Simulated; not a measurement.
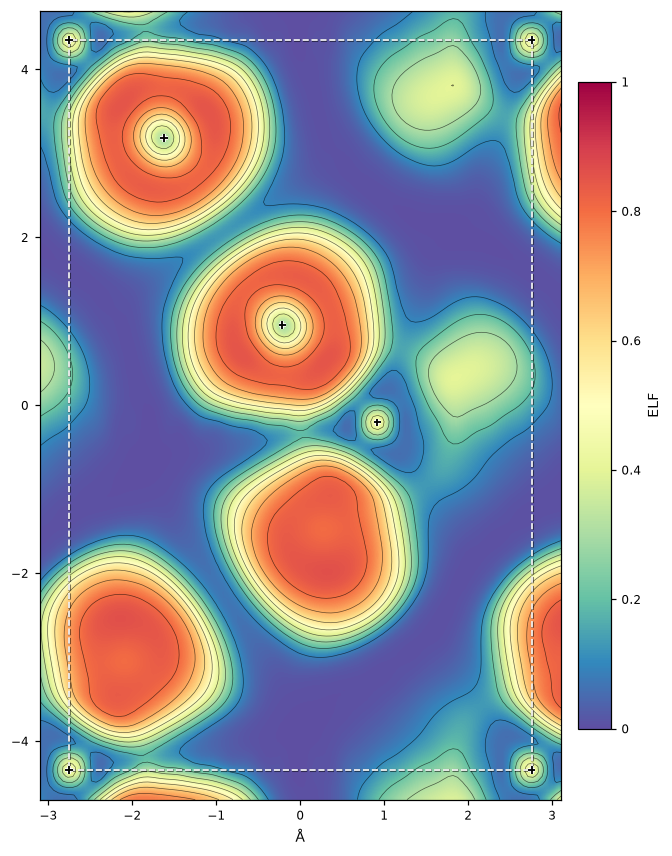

The ELF on a plane through atoms (crosses mark nuclei in the plane).

The calculation used DFT PBE, scalar-relativistic, plane waves, PAW.

Candidates:
A. IrPt, a = 5.66 Å, b = 5.66 Å, c = 5.66 Å, α = 90.00°, β = 90.00°, γ = 90.00°. Space group F-43m; started from the zinc blende_216 prototype, which need not be the ambient phase; computed without spin polarisation.
B. K7Nb8CuO24 (cell with a defect), a = 8.44 Å, b = 9.03 Å, c = 9.03 Å, α = 77.39°, β = 62.14°, γ = 62.14°. Spin-polarised.
C. SiO2, a = 5.02 Å, b = 5.02 Å, c = 5.51 Å, α = 90.00°, β = 90.00°, γ = 120.00°. Space group P3₁21; a cell that goes back to a database of computed crystals (as listed there, or changed since), not necessarily the ambient phase.

Q: Which candidate gave the map?

A: Candidate C: SiO2 on the (110) plane of the conventional cell, which holds Si and O. Si–O (1.63 Å): the ELF peaks at about 0.85 between the atoms; a polar covalent bond.

Wall time of the runs: PBE cell relaxation (2 runs, 2 to 9 atoms), 17 to 42 s each on 1 to 2 threads; PBE relaxation (40 atoms), 40 s on 4 threads. They ran on Arm Neoverse V2 or Intel Xeon 6975P-C (Granite Rapids). This isn't a like-for-like benchmark. The hosts were shared with other jobs. The program was a development build.
